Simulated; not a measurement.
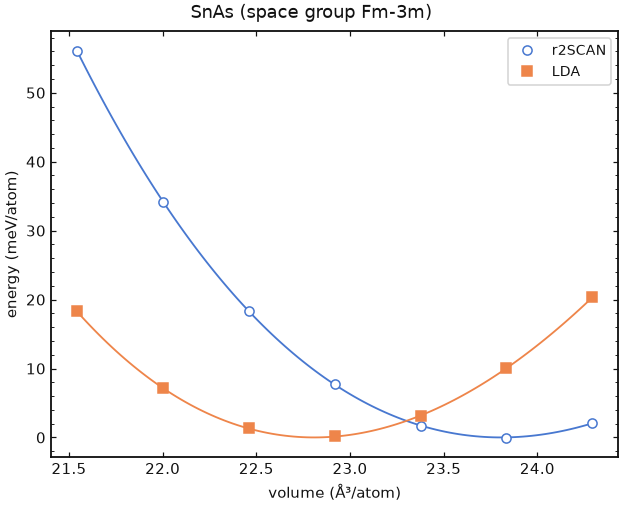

Plotted: energy against volume, with one curve for each functional, for SnAs (space group Fm-3m).

How it was computed, with an electronic-structure code: plane-wave DFT, no spin polarisation; energies at scaled volumes of the given cell, shape and fractions fixed, counted from the fit's minimum, third-order Birch-Murnaghan fit. All runs: no spin polarisation.

- k mesh: 8×8×8
- occupations: Fermi–Dirac
- smearing width: 0.05 eV
- potentials: built-in PAW

Settings that differ: r2SCAN: density cutoff 2000 eV, wave cutoff 500 eV; LDA: density cutoff 1680 eV, wave cutoff 420 eV.

### Order the curves by fitted equilibrium volume, smallest first.

LDA 22.809, r2SCAN 23.807 Å³/atom.

### Order the curves by fitted bulk modulus, smallest first.

r2SCAN 68.8, LDA 75.3 GPa.

Cost: 16 timed runs behind this (inputs of 2 atoms) took 0.83 to 14 s of wall time each (median 1.8 s), on 2 threads of AMD EPYC 7R13 (Zen 3). The hosts were shared, so the times are rough. The program was a development build.
